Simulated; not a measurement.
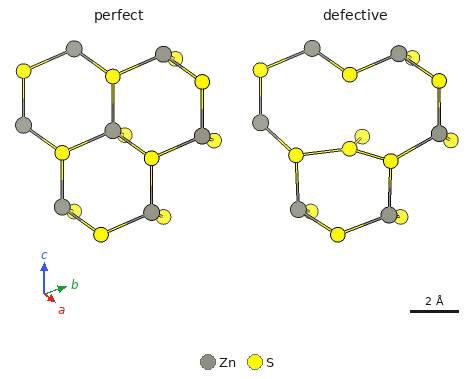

Left: perfect ZnS. Right: the same region with one point defect, after relaxing the atoms in a supercell of 32 sites. A ball-and-stick model of the atoms within 4.6 Å of one point, in a slice 5.0 Å thick across the line of sight, seen slightly off an axis.

The calculation used DFT PBE, scalar-relativistic, plane waves, PAW. Set-up: plane-wave cutoff 420 eV; k-point mesh 2 × 2 × 2; occupations gaussian; smearing width 0.01 eV; no spin polarisation. The cell is small and the k-mesh coarse, so the numbers are rough. The axes drawn are those of the host's conventional cell.

> Which defect is it?

A zinc atom is replaced by sulfur.

The charge state of the cell is 0.

> What does the relaxation do around it?

In the host the Zn atom has 4 S at 2.36 Å; the S atom ends with 3 S at 2.36 Å. Of the host's atoms, a sulfur atom moves furthest from its site, by 0.17 Å. The S atom itself moves about 0.79 Å from where it was put, the exact value depending on how a shift of the host is counted.

Wall-clock times with 32 atoms in the input, where recorded: PBE single point, 5.6 s on 4 threads of Intel Xeon 6975P-C (Granite Rapids); PBE relaxation, 2.1 min on 4 threads of Arm Neoverse V2. The times give a sense of scale, and aren't a controlled comparison. The machines were shared with other jobs. The program was a development build.
